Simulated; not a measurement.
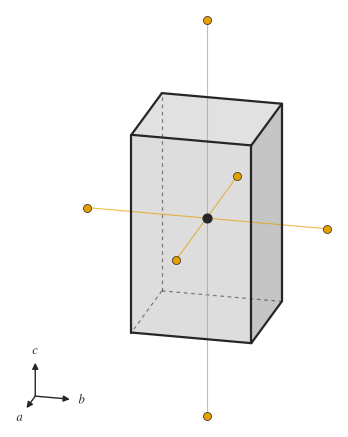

The Wigner–Seitz cell of the crystal's lattice, with lines to the lattice points that define its faces. Crystal: KMgSb, a calculation's input that goes back to an entry of the Crystallography Open Database (an earlier step may have relaxed or displaced it). The drawing is computed from the coordinates (standard cell, symmetry found to 0.002 Å).

a = 4.812 Å, b = 4.812 Å, c = 8.202 Å, α = 90.00°, β = 90.00°, γ = 90.00°; space group P4/nmm (No. 129, origin choice 1).

Question: Describe the polyhedron.

Answer: A parallelepiped: 6 faces (6 with 4 edges), 12 edges, 8 vertices. Its volume is that of the primitive cell, 189.9 Å³.

Question: Which lattice vectors do the faces bisect?

Answer:
```tsv
example	length (Å)	faces	edges of each	area (Å²)
a	4.81	4	4	39.5
c	8.20	2	4	23.2
```

Timing: the PBE single point behind this (18 atoms in its input) took 18 s of wall time on 4 threads of Arm Neoverse N1. The host was shared with other jobs. The program was a development build.
